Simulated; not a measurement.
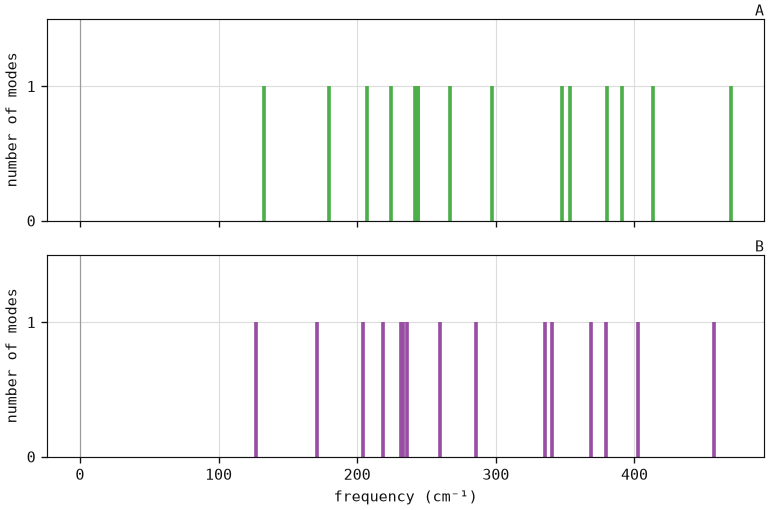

The figure compares two calculations of the zone-centre optical phonon frequencies (the three acoustic modes are left out). The first is for Al₂Ru, space group Fddd (No. 70).

Cell as given: a = 5.965 Å, b = 5.004 Å, c = 4.663 Å, α = 76.11°, β = 54.52°, γ = 49.37°; 6 atoms.

Calculation: harmonic phonon frequencies at the zone centre with atoms at rest in the given cell, without the long-range term of polar modes, the three translations left out, imaginary frequencies are negative; plane waves with PAW datasets, Γ-centred k mesh. Level: PBEsol, no spin polarisation.

| setting | value |
| --- | --- |
| wave cutoff | 420 eV |
| k mesh | 10×10×10 |
| occupations | Gaussian |
| smearing width | 0.01 eV |
| volume relative to the relaxed cell | 1.02 |
| phonon method | linear response |

In the second, the cell is compressed by 2.0 % in volume, to 13.70 Å³/atom, with its shape relaxed.

Which of A and B is the second calculation, and what did the change do?

A. The highest mode rises from 457.6 to 469.9 cm⁻¹ (+2.7 %) and the lowest optical mode rises from 127.0 to 132.6 cm⁻¹ (+4.4 %). The shift of the highest mode amounts to a Grüneisen parameter of 1.34.

For both, limits of the calculation: a crossing between the sampled k points may be missed.

Two timed runs behind this (PBEsol phonon) took 2.7 min of wall time each, on 2 threads of Intel Xeon Platinum 8488C (Sapphire Rapids). Launch command: `dft run input.yaml --threads 2 --pin off --max-ram 7168MiB --backend cpu --events-out ev --progress --plain --runs-dir out`. The hosts were shared, and the program was a development build.
